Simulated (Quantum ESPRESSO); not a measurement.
```
Cd O H
1.0
     3.83982    0.00000    0.00000
    -1.91991    3.32538    0.00000
     0.00000    0.00000    4.44139
Cd O H
1 2 2
Direct
  0.33333 0.66667 0.98730
  0.66667 0.33333 0.21189
  0.00000 0.00000 0.78619
  0.66667 0.33333 0.43188
  0.00000 0.00000 0.00808
```

Space group P3m1; a cell that goes back to a database of computed crystals (as listed there, or changed since), not necessarily the ambient phase; not relaxed (largest force 0.3 eV/Å).

All numbers below come from Kohn-Sham DFT of a periodic cell, PBE, SSSP 1.3 efficiency PBE (Quantum ESPRESSO).

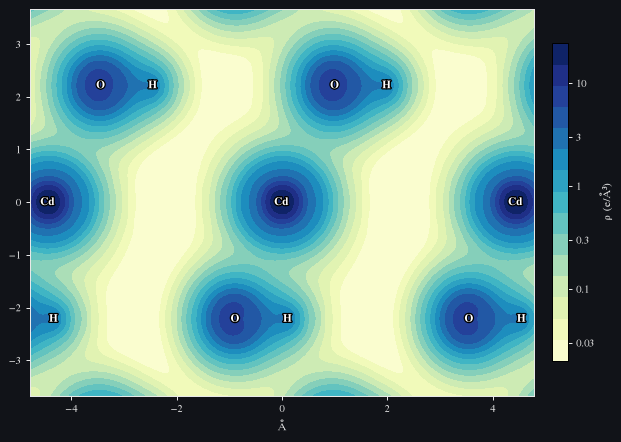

CdH2O2. Valence charge density (pseudo) on the (110) plane of the conventional cell.

The density is the valence pseudo-density of a pseudopotential calculation; it isn't the true density close to the nuclei.

Q: Describe what can be read from this map.

A:
- The section cuts through Cd, O and H sites.
- O–H (0.98 Å): the density is about 3.8 e/Å³ at the midpoint.
- Cd–O (2.39 Å): ρ is about 0.32 e/Å³ halfway.
- Cd–O (2.43 Å): ρ at the midpoint is about 0.29 e/Å³.
- Between the atoms the lowest density in this plane is 0.006 e/Å³.

Q: Metal or insulator at this level of theory?

A: It is gapped, with a Kohn–Sham gap of 1.2 eV at the computed k-points (the band edges may lie off the mesh, which would make the gap smaller).

Time and hardware: the PBE single point behind this (5 atoms in its input) took 64 s of wall time on one thread of Intel Xeon Platinum 8259CL (Skylake/Cascade Lake). The host was shared, so the time is rough. Quantum ESPRESSO was version 7.5.
